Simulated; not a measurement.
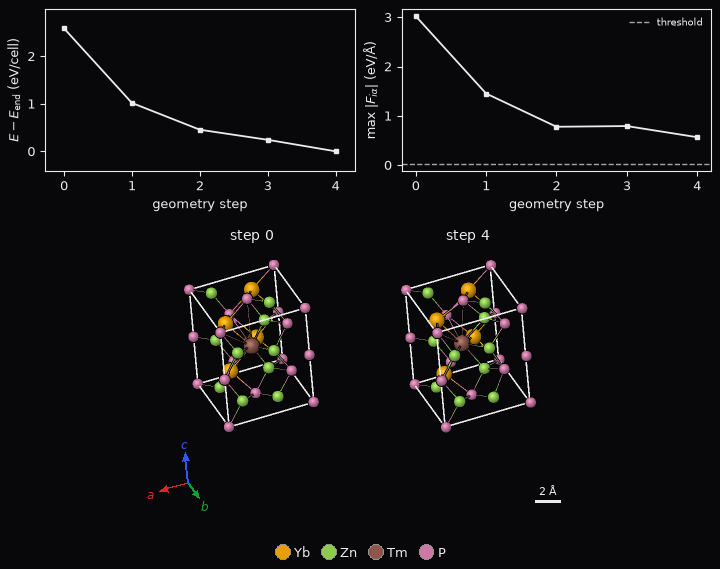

First and last geometry of a relaxation of a defect cell of composition Yb4TmZn8P7, with the history of the run. The picture is a ball-and-stick view of the cell of the calculation (origin shifted), seen from a free direction.

Atoms near the defect were shaken at random by about 0.05 Å in each direction, so part of the fall in energy undoes that.

Level of theory: DFT PBEsol, scalar-relativistic, plane waves, PAW.

Input
```yaml
crystal:
  lattice:
    - [3.9812924774, 2.8e-09, -6.4953822023]
    - [3.9812924774, 2.8e-09, 6.4953822023]
    - [-3.9812924725, -6.8958008535, 0.0]
  atoms:
    - { symbol: Yb, position: [-0.0050378536, 0.0040744535, 0.4968151255] }
    - { symbol: Yb, position: [0.5, 0.5, 0.5] }
    - { symbol: Yb, position: [-0.019132274, -0.020290344, 0.9822917214] }
    - { symbol: Yb, position: [0.4991546192, 0.5047113451, 0.9954731686] }
    - { symbol: Zn, position: [0.5150380281, 0.1627276298, 0.1582059767] }
    - { symbol: Zn, position: [0.0142755802, 0.6523910865, 0.1666666667] }
    - { symbol: Zn, position: [0.5142755802, 0.1523910865, 0.6666666667] }
    - { symbol: Zn, position: [0.0142755802, 0.6523910865, 0.6666666667] }
    - { symbol: Zn, position: [0.9883073317, 0.3322960711, 0.335259852] }
    - { symbol: Zn, position: [0.4967602309, 0.8515832642, 0.3352250768] }
    - { symbol: Zn, position: [0.9857244198, 0.3476089135, 0.8333333333] }
    - { symbol: Zn, position: [0.4953025967, 0.8516209136, 0.8299275098] }
    - { symbol: Tm, position: [0.7046268189, 0.9614840765, 0.1657969878], spin: 2.0 }
    - { symbol: P, position: [0.2059642887, 0.4607023779, 0.1666666667] }
    - { symbol: P, position: [0.7059642887, 0.9607023779, 0.6666666667] }
    - { symbol: P, position: [0.2059642887, 0.4607023779, 0.6666666667] }
    - { symbol: P, position: [0.7940357113, 0.5392976221, 0.3333333333] }
    - { symbol: P, position: [0.2940357113, 0.0392976221, 0.3333333333] }
    - { symbol: P, position: [0.7940357113, 0.5392976221, 0.8333333333] }
    - { symbol: P, position: [0.2940357113, 0.0392976221, 0.8333333333] }
basis:
  ecutwfc: 420
  xc_grid: 2
kpoints:
  mp_grid: { grid: [4, 4, 4], shift: [0.5, 0.5, 0.5] }
hamiltonian:
  xc: pbesol
scf:
  occupations: { method: gaussian, width: 0.05 }
  lower_state_search: "off"
output:
  forces: true
  stress: false
  eigenvalues: true
  populations: true
  hubbard: { sites: [{ species: Tm, l: f }, { species: Yb, l: f }] }
  write_density: true
  write_potential: true
  elf: true
  volumetric_format: npy
magnetization:
  spin_polarized: true
relax:
  adjacent_minimum: "off"
  f_tol: 0.03
  max_steps: 40
checkpoint:
  read: start.run
  write: ck
  compress: false
  write_wavefunctions: false
  write_every: 100000
```

Launched with:
```bash
dft run input.yaml --threads 8 --pin off --max-ram 14336MiB --backend cpu --events-out ev --progress --plain --runs-dir out
```

### Read the history and describe the run.

The run was cut off at its time limit before the relaxation converged, so the last structure is only a point on the way. After 4 geometry steps the energy has fallen by 2.584 eV per cell of the calculation. The largest force component goes from 3 to 0.57 eV/Å. The largest move is that of Tm13, 0.58 Å along [2 −1 1]. Largest moves by element: Tm 0.58 Å, Yb 0.47 Å, Zn 0.42 Å, P 0.33 Å. The lattice vectors keep their values. Among the contacts that change: Tm13–P17 4.043 → 3.393 Å, Tm13–P18 4.042 → 3.442 Å, Yb1–Yb4 3.986 → 3.407 Å, Zn5–Tm13 2.540 → 3.093 Å. Among the angles between lasting bonds that change: Tm13–Zn9–P16 116.6° → 92.6°, Tm13–Zn10–P15 114.9° → 91.2°, Tm13–Yb4–P20 178.2° → 159.2°. The run took 32 min on 8 threads of Arm Neoverse V2, on a shared host, peak memory 9.3 GiB.

| step | E − E(0), meV/atom | largest force component, eV/Å |
| --- | --- | --- |
| 0 | 0.00 | 3.0223 |
| 1 | -78.35 | 1.4519 |
| 2 | -106.50 | 0.7774 |
| 3 | -117.10 | 0.7917 |
| 4 | -129.20 | 0.5658 |

Limits of the set-up: the periodic images lie only 7.6 Å apart, so the values are limited by the cell's size; 4f states are treated without a Hubbard U.
